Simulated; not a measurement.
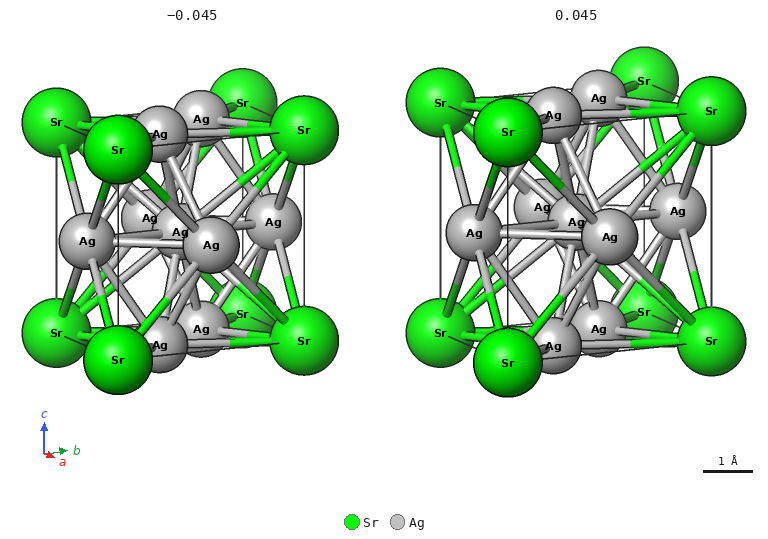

Solid SrAg₅ (set up in P6/mmm), under equal strain along all axes (cell held, atoms fixed by symmetry), with energies (extrapolated to zero smearing) counted from the relaxed crystal, which is the row at zero. The picture shows the first and the last member. The picture is a ball-and-stick view of the cell of the calculation, seen slightly off an axis.

Computed with an electronic-structure code: DFT PBEsol, scalar-relativistic, plane waves, PAW. Settings: plane-wave cutoff 420 eV; k-point mesh 6 × 6 × 8; occupations gaussian; smearing width 0.1 eV; no spin polarisation.

```json
{"strain": "−0.045", "energy (meV/atom)": "112.05", "a (Å)": "5.349", "c (Å)": "4.391"}
{"strain": "−0.03", "energy (meV/atom)": "?", "a (Å)": "?", "c (Å)": "?"}
{"strain": "−0.015", "energy (meV/atom)": "10.81", "a (Å)": "5.517", "c (Å)": "4.529"}
{"strain": "0.0", "energy (meV/atom)": "0.00", "a (Å)": "5.601", "c (Å)": "4.598"}
{"strain": "0.015", "energy (meV/atom)": "9.75", "a (Å)": "5.685", "c (Å)": "4.667"}
{"strain": "0.03", "energy (meV/atom)": "36.36", "a (Å)": "5.769", "c (Å)": "4.736"}
{"strain": "0.045", "energy (meV/atom)": "76.73", "a (Å)": "5.853", "c (Å)": "4.805"}
```

Question: Fill in the missing row.

Answer: A parabola through three neighbouring rows (−0.045, −0.015, 0.0) gives, with Lagrange weights, (0.3333)(112.05) + (1.0000)(10.81) + (−0.3333)(0.00) = 48.16 meV/atom. The calculation gives 46.48 meV/atom (a = 5.433 Å, c = 4.460 Å). The estimate is 1.68 meV/atom too high. From the first member to the last: Ag–Sr 3.460 → 3.786 Å, Ag–Sr 3.088 → 3.379 Å, Ag–Ag 2.684 → 2.937 Å.

The whole series:

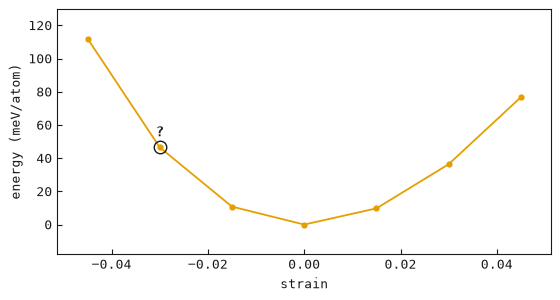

Whether another phase lies lower wasn't checked.

Run times: 7 of the runs behind this (PBEsol single point; inputs of 6 atoms) needed 14 to 23 s of wall time each (median 15 s), on one thread of Arm Neoverse V2. Launch command: `dft run input.yaml --threads 1 --pin off --max-ram 2560MiB --backend cpu --events-out ev --progress --plain --runs-dir out`. The hosts were shared, and the program was a development build.
